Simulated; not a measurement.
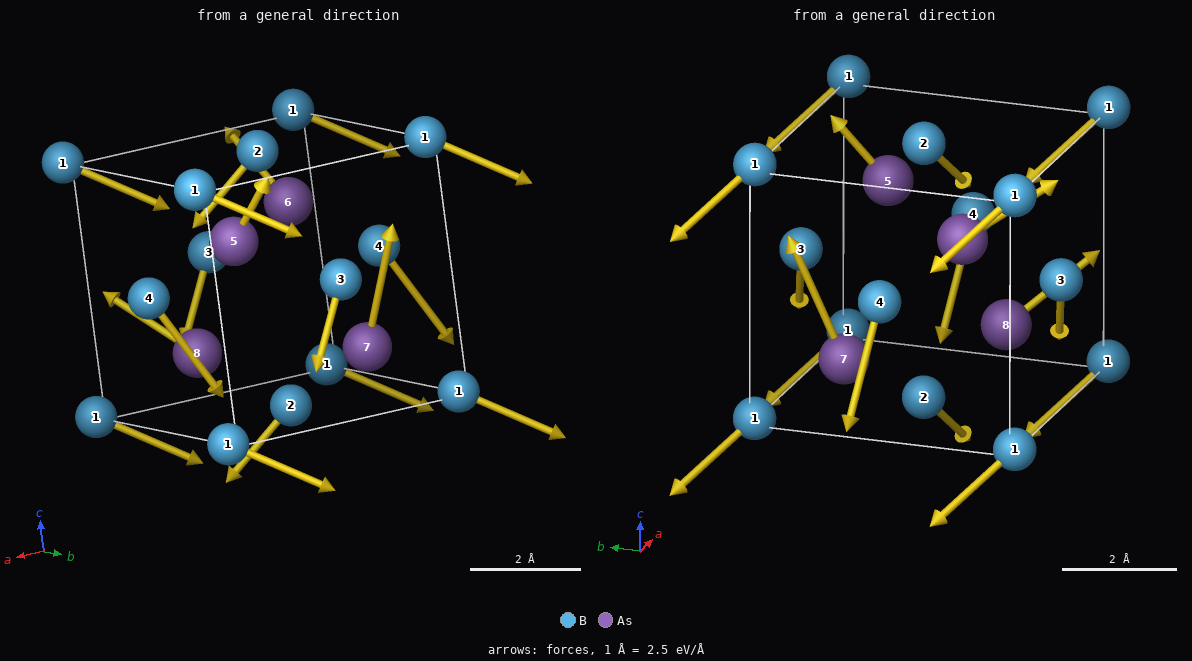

The image is a spheres-only drawing of a crystal, viewed from two general directions. The wireframe shows the simulation cell. The arrows are the computed forces on the atoms.

System: BAs. Results below were computed with an electronic-structure code, DFT PBE, scalar-relativistic, plane waves, PAW; the settings were a basis cut at 420 eV, a 6×6×6 grid in reciprocal space, Gaussian smearing of 0.05 eV, no spin polarisation.

**Are the forces small enough to call this converged?**

No. The atoms still feel forces of up to about 5.3 eV/Å, far above a usual threshold of 0.01 to 0.03 eV/Å.

**List the mean force on each species.**

Mean magnitudes: about B 4.2 eV/Å, As 4.2 eV/Å.

The structure was taken from a structure as deposited in the Crystallography Open Database. The cell was then strained or its atoms displaced on purpose. An electronic-structure calculation with the program was run on it.

Timing: the PBE single point behind this (8 atoms in its input) took 27 s on one thread of Intel Xeon 6975P-C (Granite Rapids), with a peak memory of 0.66 GiB. The host was shared, and the program was a development build.
